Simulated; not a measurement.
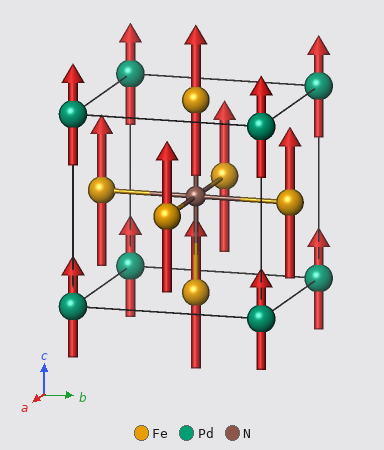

The image is a ball-and-stick drawing of a crystal, viewed slightly off an axis. The lines enclose the simulation cell; boundary atoms appear with their images. Arrows are the site magnetic moments above 0.25 μB (those induced on non-metal atoms are left out); longer means larger, and red and blue are up and down (without spin-orbit coupling the axis itself is arbitrary).

This is the state reached for Fe$_{3}$PdN. Theory: DFT PBEsol, scalar-relativistic, plane waves, PAW. Numerical settings: plane waves up to 420 eV, a 10×10×10 sampling of the Brillouin zone, Gaussian smearing of 0.1 eV, collinear spins.

What do the arrows say about the order?

Answer. Ferromagnetic (within this cell). Site moments: 3 Fe +2.3 μB and 1 Pd +0.4 μB. The net spin moment of the whole cell is 7.9 μB, including what lies between the atoms and on sites without an arrow.

Origin of the cell: a structure listed in the Materials Project. A relaxation with DFT PBEsol, scalar-relativistic, plane waves, PAW gave the geometry drawn.

The PBEsol cell relaxation behind this (5 atoms in its input) took 40 s of wall time on 2 threads of Arm Neoverse V1. Command: `dft run input.yaml --threads 2 --pin off --max-ram 5120MiB --backend cpu --events-out ev --progress --plain --runs-dir out`. The host was shared, and the program was a development build.
